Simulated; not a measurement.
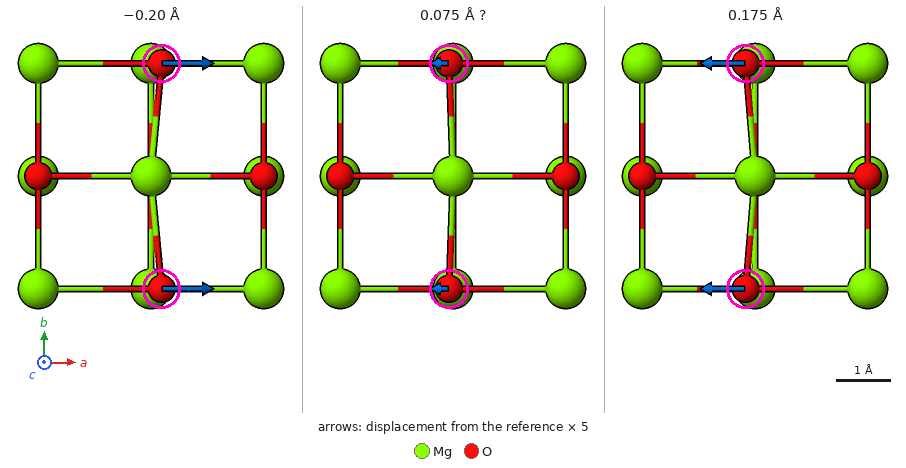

A scan of a crystal of MgO (Fm-3m): an O atom (one in each cell of 8 atoms) is moved towards the nearest copy of atom 1 (Mg) at 2.107 Å, all else fixed. Style: ball-and-stick. Shown: the cell of the calculation, along the c axis. The ringed atoms are those of the scanned coordinate. Blue arrows: displacements from the reference.

Method: DFT PBEsol, scalar-relativistic, plane waves, PAW. (plane-wave cutoff 420 eV; k-point mesh 6 × 6 × 6; occupations gaussian; smearing width 0.05 eV; no spin polarisation). Energies (free energies at the smearing named) are counted from the relaxed crystal.

```json
{"displacement (Å)": "−0.200", "E − E(ref) (meV/cell)": "226.6"}
{"displacement (Å)": "−0.100", "E − E(ref) (meV/cell)": "53.8"}
{"displacement (Å)": "0.000", "E − E(ref) (meV/cell)": "0.0"}
{"displacement (Å)": "0.025", "E − E(ref) (meV/cell)": "3.3"}
{"displacement (Å)": "0.050", "E − E(ref) (meV/cell)": "13.3"}
{"displacement (Å)": "0.075", "E − E(ref) (meV/cell)": "?"}
{"displacement (Å)": "0.125", "E − E(ref) (meV/cell)": "84.9"}
{"displacement (Å)": "0.150", "E − E(ref) (meV/cell)": "123.7"}
{"displacement (Å)": "0.175", "E − E(ref) (meV/cell)": "170.8"}
```

**Fill in the missing row.**

A straight line between the two neighbours gives 37.2 meV/cell. A cubic through the four nearest rows (0.025, 0.050, 0.125, 0.150) gives, with Lagrange weights, (−0.3000)(3.3) + (1.0000)(13.3) + (0.5000)(84.9) + (−0.2000)(123.7) = 30.0 meV/cell. The calculation gives 30.1 meV/cell, so the cubic is 0.1 meV/cell too low and the straight line 7.1 meV/cell too high, as the curve bends upwards here.

The whole profile:

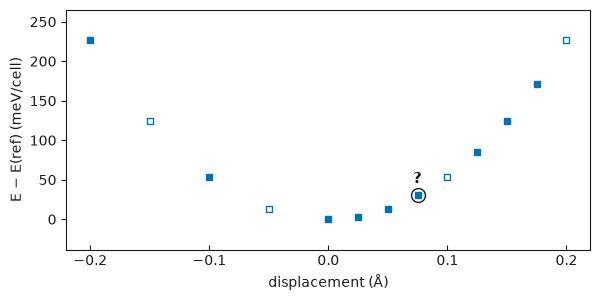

Timing: 8 of the runs behind this (PBEsol single point; inputs of 8 atoms) took 4.3 to 16 s of wall time each (median 11 s), on 1 to 2 threads of Arm Neoverse V1 or Intel Xeon at 2.5 GHz (Skylake/Cascade Lake). Launch command of the longest: `dft run input.yaml --threads 1 --pin off --max-ram 2560MiB --backend cpu --events-out ev --progress --plain --runs-dir out`. The hosts were shared with other jobs. The program was a development build.
